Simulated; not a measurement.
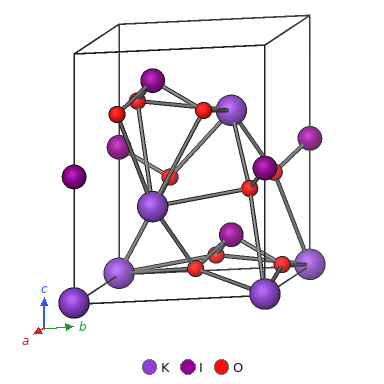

System: KIO₃, space group R3m (No. 160). The picture shows the conventional cell.

Input file:
```
crystal:
  lattice:
    - [3.0840467167, 1.7805752021, 2.6105810887]
    - [-3.0840467167, 1.7805752021, 2.6105810887]
    - [0.0, -3.5611504042, 2.6105810887]
  atoms:
    - { symbol: K, position: [0.0055239867, 0.0055239867, 0.0055239867] }
    - { symbol: I, position: [0.5087335209, 0.5087335209, 0.5087335209] }
    - { symbol: O, position: [0.5480402409, 0.0945620105, 0.5480402409] }
    - { symbol: O, position: [0.5480402409, 0.5480402409, 0.0945620105] }
    - { symbol: O, position: [0.0945620105, 0.5480402409, 0.5480402409] }
kpoints:
  mp_grid: { grid: [6, 6, 6] }
hamiltonian:
  xc: pbesol
scf:
  occupations: { method: fixed }
phonons:
  method: dfpt
  dielectric: true
  qpoints: [[0, 0, 0]]
  rigid_motions: translations
```

Command:
```bash
dft run input.yaml --threads 2 --pin off --max-ram 20275MiB --backend cpu --events-out ev --progress --plain --runs-dir out
```

Method: perturbation theory at the zone centre of a relaxed insulator, optical modes (intensities summed over a level), dielectric tensors and Born charges, a negative frequency is imaginary, spin-unpolarised plane waves. Level: PBEsol.

- periodic directions: 3
- potentials: PAW
- wave cutoff: 420 eV
- k mesh: 6×6×6

Describe the result: the infrared spectrum of the zone-centre phonons.

The strongest infrared line is at 655.0 cm⁻¹, followed by 693.4 (17 % of it), 315.9 (9 % of it) and 87.5 (6 % of it).

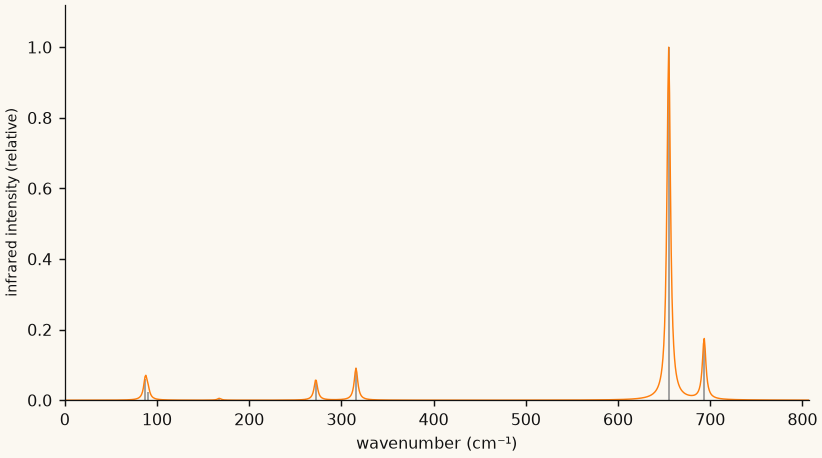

Lines are broadened by Lorentzians of 4.6 cm⁻¹ full width; the spectrum is scaled to its strongest line. These are zero-field (TO) frequencies; inactive modes don't show.

Caveats: response not fully shown to be converged on the k mesh.

The PBEsol phonon run behind this needed 1.8 min of wall time on 2 threads of AMD EPYC 7R13 (Zen 3), with a peak memory of 1.6 GiB. The host was shared with other jobs. The program was a development build.
